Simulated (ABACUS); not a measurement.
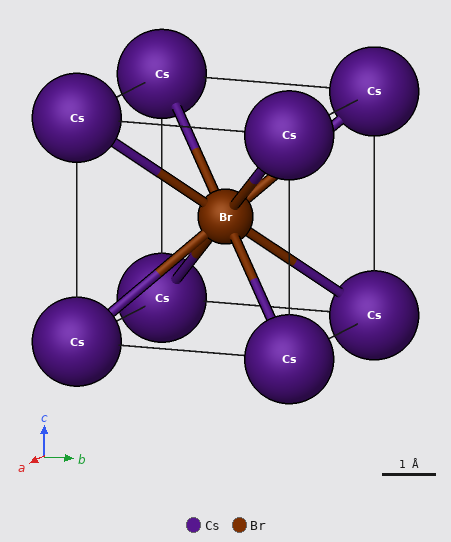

*The starting structure (ball-and-stick view of the cell of the calculation, seen slightly off an axis).*

Near neighbours in the crystal (not all of them lie inside the picture): Cs has 8 Br at 3.75 Å; Br has 8 Cs at 3.75 Å.

# Geometry relaxation, with input and output: CsBr (part 1 of 3)

- system: CsBr (Pm-3m, 2 atoms in the cell)
- method: Kohn-Sham DFT of a periodic cell, PBE, unnamed-code NC PBE, no spin polarisation (ABACUS 3.10.1)

The structure derives from a Materials Project entry.

Input:
```
INPUT_PARAMETERS
suffix              CsBr
calculation         cell-relax
basis_type          lcao
pseudo_dir          ./
orbital_dir         ./
symmetry            1
dft_functional      pbe
ecutwfc             100
pseudo_rcut         10
nspin               1
nbands              9
ks_solver           genelpa
smearing_method     fd
smearing_sigma      0.00367493
scf_thr             1e-07
scf_nmax            100
mixing_type         broyden
mixing_beta         0.7
cal_force           1
cal_stress          1
out_mul             1
relax_nmax          60
force_thr_ev        0.02
relax_method        cg
out_stru            1
stress_thr          0.2
```

File STRU:
```
ATOMIC_SPECIES
Cs 132.9055 Cs.upf
Br 79.9040 Br.upf

NUMERICAL_ORBITAL
Cs_confined-atom_10au_2s1p.orb
Br_confined-atom_7au_1s1p.orb

LATTICE_CONSTANT
1.8897261246

LATTICE_VECTORS
4.3256222200 0.0000000000 0.0000000000
0.0000000000 4.3256222200 0.0000000000
0.0000000000 0.0000000000 4.3256222200

ATOMIC_POSITIONS
Direct

Cs
0.0
1
0.0000000000 0.0000000000 0.0000000000 1 1 1

Br
0.0
1
0.5000000000 0.5000000000 0.5000000000 1 1 1
```

File KPT:
```
K_POINTS
0
Gamma
6 6 6 0 0 0
```

Machine: 4 threads of AMD EPYC (Zen 3), 16 GiB of memory available, shared host.

Launch command:
```bash
OMP_NUM_THREADS=1 mpirun -np 4 abacus > log
```

Log:
```
ABACUS v3.10.1

               Atomic-orbital Based Ab-initio Computation at UStc

 ------------------------------------------------------------------------------------

 READING GENERAL INFORMATION
                           global_out_dir = OUT.CsBr/
                           global_in_card = INPUT
                               pseudo_dir = ./
                              orbital_dir = ./
                                    DSIZE = 4
                                    GSIZE = 1

 READING UNITCELL INFORMATION
                                    ntype = 2
                  lattice constant (Bohr) = 1.88973
              lattice constant (Angstrom) = 1

 READING ATOM TYPE 1
                               atom label = Cs
                      L=0, number of zeta = 2
                      L=1, number of zeta = 1
             number of atom for this type = 1

 READING ATOM TYPE 2
                               atom label = Br
                      L=0, number of zeta = 1
                      L=1, number of zeta = 1
             number of atom for this type = 1

                        TOTAL ATOM NUMBER = 2
DIRECT COORDINATES
    atom                   x                   y                   z     mag                  vx                  vy                  vz
taud_Cs1            0.0000000000        0.0000000000        0.0000000000  0.0000        0.0000000000        0.0000000000        0.0000000000
taud_Br1            0.5000000000        0.5000000000        0.5000000000  0.0000        0.0000000000        0.0000000000        0.0000000000

                          Volume (Bohr^3) = 546.188
                             Volume (A^3) = 80.9367

 Lattice vectors: (Cartesian coordinate: in unit of a_0)
             +4.32562                  +0                  +0
                   +0            +4.32562                  +0
                   +0                  +0            +4.32562
 Reciprocal vectors: (Cartesian coordinate: in unit of 2 pi/a_0)
            +0.231181                  -0                  +0
                   -0           +0.231181                  -0
                   +0                  -0           +0.231181
 The esolver type has been set to : ksdft_lcao

                PAO radial cut off (Bohr) = 10

 Read in pseudopotential file is Cs.upf
                     pseudopotential type = NC
          exchange-correlation functional = PBE
                 nonlocal core correction = 1
                        valence electrons = 9
                                     lmax = 3
                           number of zeta = 3
                     number of projectors = 8
                           L of projector = 0
                           L of projector = 0
                           L of projector = 1
                           L of projector = 1
                           L of projector = 2
                           L of projector = 2
                           L of projector = 3
                           L of projector = 3
                PAO radial cut off (Bohr) = 10

 Read in pseudopotential file is Br.upf
                     pseudopotential type = NC
          exchange-correlation functional = PBE
                 nonlocal core correction = 1
                        valence electrons = 7
                                     lmax = 2
                           number of zeta = 2
                     number of projectors = 6
                           L of projector = 0
                           L of projector = 0
                           L of projector = 1
                           L of projector = 1
                           L of projector = 2
                           L of projector = 2
     initial pseudo atomic orbital number = 9

 SETUP THE ELECTRONS NUMBER
            electron number of element Cs = 9
      total electron number of element Cs = 9
            electron number of element Br = 7
      total electron number of element Br = 7
            AUTOSET number of electrons:  = 16
                           occupied bands = 8
                                   NLOCAL = 9
                                   NBANDS = 9
                                   NBANDS = 9
                                   NLOCAL = 9

%%%%%%%%%%%%%%%%%%%%%%%%%%%%%%%%%%%%%%%%%%%%%%%%%%%%%%%%%%%%%%%%%%%%%%%%%%%%%%%%%%%%%%%%%%%%%%%%%%%%%%%%%%
 Warning: the number of valence electrons in pseudopotential > 1 for Cs: [Xe] 6s1
 Pseudopotentials with additional electrons can yield (more) accurate outcomes, but may be less efficient.
 If you're confident that your chosen pseudopotential is appropriate, you can safely ignore this warning.
%%%%%%%%%%%%%%%%%%%%%%%%%%%%%%%%%%%%%%%%%%%%%%%%%%%%%%%%%%%%%%%%%%%%%%%%%%%%%%%%%%%%%%%%%%%%%%%%%%%%%%%%%%

 SETUP THE PLANE WAVE BASIS
 energy cutoff for charge/potential (unit:Ry) = 400
            fft grid for charge/potential = [ 54, 54, 54 ]
                        fft grid division = [ 2, 2, 2 ]
        big fft grid for charge/potential = [ 27, 27, 27 ]
                                     nbxx = 5103
                                     nrxx = 40824

 SETUP PLANE WAVES FOR CHARGE/POTENTIAL
                    number of plane waves = 73885
                         number of sticks = 2129

 PARALLEL PW FOR CHARGE/POTENTIAL
     PROC   COLUMNS(POT)             PW
        1            532          18472
        2            533          18471
        3            531          18471
        4            533          18471
 --------------- sum -------------------
        4           2129          73885
                            number of |g| = 556
                                  max |g| = 36.1819
                                  min |g| = 0.0534445

----------- Double Check Mixing Parameters Begin ------------
mixing_type: broyden
mixing_beta: 0.7
mixing_gg0: 1
mixing_gg0_min: 0.1
mixing_ndim: 8
----------- Double Check Mixing Parameters End ------------

 LATTICE VECTORS: (CARTESIAN COORDINATE: IN UNIT OF A0)
             +4.32562                  +0                  +0
                   +0            +4.32562                  +0
                   +0                  +0            +4.32562
                       right hand lattice = 1
                                   NORM_A = 4.32562
                                   NORM_B = 4.32562
                                   NORM_C = 4.32562
                           ALPHA (DEGREE) = 90
                           BETA  (DEGREE) = 90
                           GAMMA (DEGREE) = 90

 The lattice vectors have been changed (STRU_SIMPLE.cif)

(for optimal symmetric configuration:)
                             BRAVAIS TYPE = 1
                     BRAVAIS LATTICE NAME = 01. Cubic P (simple)
                                    ibrav = 1
                                    IBRAV = 1
                                  BRAVAIS = SIMPLE CUBIC
                       LATTICE CONSTANT A = 4.32562
Original cell was already a primitive cell.
                        ROTATION MATRICES = 48
              PURE POINT GROUP OPERATIONS = 48
                   SPACE GROUP OPERATIONS = 48
                              POINT GROUP = O_h
               POINT GROUP IN SPACE GROUP = O_h

 SETUP K-POINTS
                                    nspin = 1
                   Input type of k points = Monkhorst-Pack(Gamma)
                                   nkstot = 216
                       right hand lattice = 1
(for reciprocal lattice: )
                             BRAVAIS TYPE = 1
                     BRAVAIS LATTICE NAME = 01. Cubic P (simple)
                                    ibrav = 1
                       right hand lattice = 1
(for k-lattice: )
                             BRAVAIS TYPE = 1
                     BRAVAIS LATTICE NAME = 01. Cubic P (simple)
                                    ibrav = 1
                       right hand lattice = 1
                        ROTATION MATRICES = 48
                               nkstot_ibz = 20
K-POINTS REDUCTION ACCORDING TO SYMMETRY
     IBZ    DIRECT_X    DIRECT_Y    DIRECT_Z  WEIGHT  ibz2bz
       1  0.00000000  0.00000000  0.00000000  0.0046       0
       2  0.16666667  0.00000000  0.00000000  0.0278       1
       3  0.33333333  0.00000000  0.00000000  0.0278       2
       4  0.50000000  0.00000000  0.00000000  0.0139       3
       5  0.16666667  0.16666667  0.00000000  0.0556       7
       6  0.33333333  0.16666667  0.00000000  0.1111       8
       7  0.50000000  0.16666667  0.00000000  0.0556       9
       8  0.33333333  0.33333333  0.00000000  0.0556      14
       9  0.50000000  0.33333333  0.00000000  0.0556      15
      10  0.50000000  0.50000000  0.00000000  0.0139      21
      11  0.16666667  0.16666667  0.16666667  0.0370      43
      12  0.33333333  0.16666667  0.16666667  0.1111      44
      13  0.50000000  0.16666667  0.16666667  0.0556      45
      14  0.33333333  0.33333333  0.16666667  0.1111      50
      15  0.50000000  0.33333333  0.16666667  0.1111      51
      16  0.50000000  0.50000000  0.16666667  0.0278      57
      17  0.33333333  0.33333333  0.33333333  0.0370      86
      18  0.50000000  0.33333333  0.33333333  0.0556      87
      19  0.50000000  0.50000000  0.33333333  0.0278      93
      20  0.50000000  0.50000000  0.50000000  0.0046     129

                               nkstot now = 20
[... K-POINTS DIRECT COORDINATES: 20 rows ...]

           k-point number in this process = 20
       minimum distributed K point number = 20
[... stars of the k points ...]

[... K-POINTS CARTESIAN COORDINATES: 20 rows ...]

[... K-POINTS DIRECT COORDINATES: 20 rows ...]

 SETUP PLANE WAVES FOR WAVE FUNCTIONS
     energy cutoff for wavefunc (unit:Ry) = 100
              fft grid for wave functions = [ 54, 54, 54 ]
                    number of plane waves = 11075
                         number of sticks = 593

 PARALLEL PW FOR WAVE FUNCTIONS
     PROC   COLUMNS(POT)             PW
        1            148           2768
        2            148           2768
        3            148           2768
        4            149           2771
 --------------- sum -------------------
        4            593          11075

 SET NONLOCAL PSEUDOPOTENTIAL PROJECTORS
 SET NONLOCAL PSEUDOPOTENTIAL PROJECTORS
 max number of nonlocal projetors among all species is 8

 -------------------------------------------
 STEP OF RELAXATION : 1
 -------------------------------------------

 SETUP SEARCHING RADIUS FOR PROGRAM TO SEARCH ADJACENT ATOMS
                  longest orb rcut (Bohr) = 10
   longest nonlocal projector rcut (Bohr) = 2.3
                     search radius (Bohr) = 24.6
              searching radius is (Bohr)) = 24.6
         searching radius unit is (Bohr)) = 1.89
                         PeriodicBoundary = 1
                        Radius(unit:lat0) = 13
                                   glayer = [ 5, 5, 5 ]
                             glayer_minus = [ 4, 4, 4 ]

Find the coordinate range of the input atom(unit:lat0).
                                  min_tau = [ -17.3, -17.3, -17.3 ]
                                  max_tau = [ 19.5, 19.5, 19.5 ]
                                BoxNumber = [ 9, 9, 9 ]

 SETUP EXTENDED REAL SPACE GRID FOR GRID INTEGRATION
                          real space grid = [ 54, 54, 54 ]
                 big cell numbers in grid = [ 27, 27, 27 ]
             meshcell numbers in big cell = [ 2, 2, 2 ]
                        extended fft grid = [ 34, 34, 34 ]
                dimension of extened grid = [ 96, 96, 96 ]
                            UnitCellTotal = 125
              Atom number in sub-FFT-grid = 2
    Local orbitals number in sub-FFT-grid = 9
                                ParaV.nnr = 1641
                                 init_chg = atomic

 LCAO ALGORITHM --------------- ION=   1  ELEC=   1--------------------------------

 Density error is 0.0818285672763
----------------------------------------------------------
     Energy           Rydberg                 eV
----------------------------------------------------------
 E_KohnSham     -86.0726168146       -1171.0780304495
 E_Harris       -85.4904195652       -1163.1568304972
 E_Fermi        0.2877382542         3.9148797891
----------------------------------------------------------

 LCAO ALGORITHM --------------- ION=   1  ELEC=   2--------------------------------

 Density error is 0.0311990678645
----------------------------------------------------------
     Energy           Rydberg                 eV
----------------------------------------------------------
 E_KohnSham     -86.0680506868       -1171.0159050930
 E_Harris       -85.8739842670       -1168.3754959941
 E_Fermi        0.4632664434         6.3030633218
----------------------------------------------------------

 LCAO ALGORITHM --------------- ION=   1  ELEC=   3--------------------------------

 Density error is 0.00672955504816
----------------------------------------------------------
     Energy           Rydberg                 eV
----------------------------------------------------------
 E_KohnSham     -86.0697863118       -1171.0395194825
 E_Harris       -86.0839084018       -1171.2316603739
 E_Fermi        0.4415942966         6.0081986384
----------------------------------------------------------

 LCAO ALGORITHM --------------- ION=   1  ELEC=   4--------------------------------

 Density error is 0.00103723152394
----------------------------------------------------------
     Energy           Rydberg                 eV
----------------------------------------------------------
 E_KohnSham     -86.0697807634       -1171.0394439933
 E_Harris       -86.0653717223       -1170.9794559109
 E_Fermi        0.4369792253         5.9454073713
----------------------------------------------------------

 LCAO ALGORITHM --------------- ION=   1  ELEC=   5--------------------------------

 Density error is 0.000503540985987
----------------------------------------------------------
     Energy           Rydberg                 eV
----------------------------------------------------------
 E_KohnSham     -86.0697838595       -1171.0394861183
 E_Harris       -86.0746008898       -1171.1050251768
 E_Fermi        0.4353808644         5.9236605554
----------------------------------------------------------

 LCAO ALGORITHM --------------- ION=   1  ELEC=   6--------------------------------

 Density error is 9.631504956e-06
----------------------------------------------------------
     Energy           Rydberg                 eV
----------------------------------------------------------
 E_KohnSham     -86.0697844697       -1171.0394944201
 E_Harris       -86.0698140565       -1171.0398969684
 E_Fermi        0.4356813015         5.9277482120
----------------------------------------------------------

 LCAO ALGORITHM --------------- ION=   1  ELEC=   7--------------------------------

 Density error is 1.18857831659e-06
----------------------------------------------------------
     Energy           Rydberg                 eV
----------------------------------------------------------
 E_KohnSham     -86.0697844699       -1171.0394944226
 E_Harris       -86.0697948375       -1171.0396354813
 E_Fermi        0.4356659163         5.9275388863
----------------------------------------------------------

 LCAO ALGORITHM --------------- ION=   1  ELEC=   8--------------------------------

 Density error is 4.46606663805e-07
----------------------------------------------------------
     Energy           Rydberg                 eV
----------------------------------------------------------
 E_KohnSham     -86.0697844699       -1171.0394944225
 E_Harris       -86.0697889741       -1171.0395557052
 E_Fermi        0.4356660623         5.9275408722
----------------------------------------------------------

 LCAO ALGORITHM --------------- ION=   1  ELEC=   9--------------------------------

 Density error is 1.38324044602e-08
----------------------------------------------------------
     Energy           Rydberg                 eV
```
